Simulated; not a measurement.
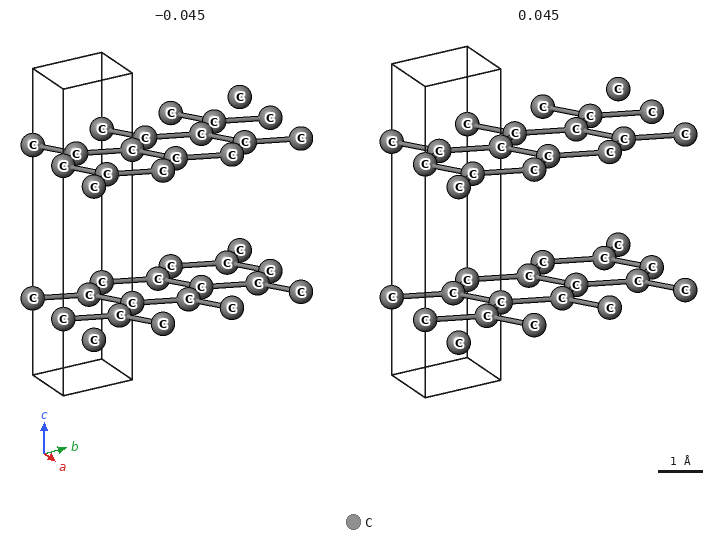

Solid C (set up in P6_3/mmc), under biaxial strain in the a–b plane (c relaxed, atoms fixed by symmetry), with energies (extrapolated to zero smearing) counted from the relaxed crystal, which is the row at zero. The picture shows the first and the last member. The picture is a ball-and-stick view of the cell of the calculation, repeated 2 × 3 × 1 with one cell outlined, seen slightly off an axis.

Computed with an electronic-structure code: DFT PBEsol, scalar-relativistic, plane waves, PAW. (plane-wave cutoff 420 eV; k-point mesh 24 × 24 × 8; occupations gaussian; smearing width 0.1 eV; no spin polarisation; force threshold 0.008 eV/Å)

```
strain  energy (meV/atom)  a (Å)  c (Å)
−0.045             157.32  2.348  7.221
 −0.03              67.23  2.385  7.251
−0.015              16.16  2.422  7.278
   0.0               0.00  2.459  7.293
 0.015              15.00  2.496  7.295
  0.03                  ?      ?      ?
 0.045             125.14  2.570  7.327
```

Question: Fill in the missing row.

Answer: A parabola through three neighbouring rows (0.0, 0.015, 0.045) gives, with Lagrange weights, (−0.3333)(0.00) + (1.0000)(15.00) + (0.3333)(125.14) = 56.71 meV/atom. The calculation gives 57.76 meV/atom (a = 2.533 Å, c = 7.315 Å). The estimate is 1.05 meV/atom too low. From the first member to the last: C–C 1.356 → 1.484 Å.

The whole series:

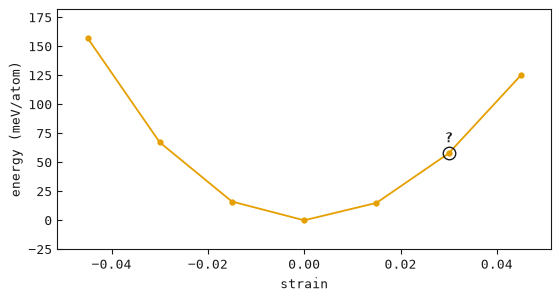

Wall-clock times with 4 atoms in the input, where recorded: PBEsol single point, 8 s on one thread of Arm Neoverse V1; PBEsol cell relaxation (6 runs), 50 to 99 s each on one thread of Intel Xeon Platinum 8488C (Sapphire Rapids). The times give a sense of scale, and aren't a controlled comparison. The hosts were shared, so the times are rough. The program was a development build.
